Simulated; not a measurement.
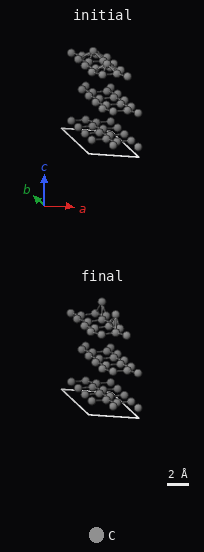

The structure of a slab of composition C (cut from the R-3m phase) before (top) and after (bottom) a constrained relaxation, at one scale.

Style: ball-and-stick. Shown: the 1 × 2 repeat of the cell, outlined in the plane, without the vacuum (origin shifted), slightly off an axis.

Case: C put near a hollow C-C site. The slab is the (0 0 1) face of C with C on it. 8 atoms are held fixed.

These are results of DFT PBE+D3(BJ), scalar-relativistic, plane waves, PAW, not measurements. (plane-wave cutoff 420 eV; k-point mesh 6 × 6 × 1; occupations gaussian; smearing width 0.05 eV; collinear spin; dipole correction; atoms relaxed in a fixed cell; force threshold 0.02 eV/Å; at most 70 steps)

Question: Describe what moved and what it gained.

Answer: The run was cut off at its time limit before the relaxation converged, so the last structure is only a point on the way. The energy falls by 6.895 eV per cell of the calculation in 8 geometry steps. The largest force component goes from 14 to 1.2 eV/Å. A C atom moves most: 1.29 Å at 42° to the normal (+c side). The cell stays as it was. Some distances before and after: C–C 1.649 → 2.902 Å, C–C 1.619 → 2.635 Å, C–C 1.556 → 1.931 Å, C–C 1.525 → 1.472 Å. Near contacts open, among them: C–C (1.65 → 2.90 Å). Bond angles that change, for instance: C–C–C 152.5° → 113.1°, C–C–C 65.7° → 103.4°, C–C–C 153.2° → 117.7°. The program noted that the starting moments weren't kept. The run took 23 min on 4 threads of Intel(R) Xeon(R) Processor @ 2.50GHz (Skylake/Cascade Lake), on a shared host, peak memory 2 GiB.

Limits of the set-up: the periodic images lie only 4.9 Å apart, so the values are limited by the cell's size.
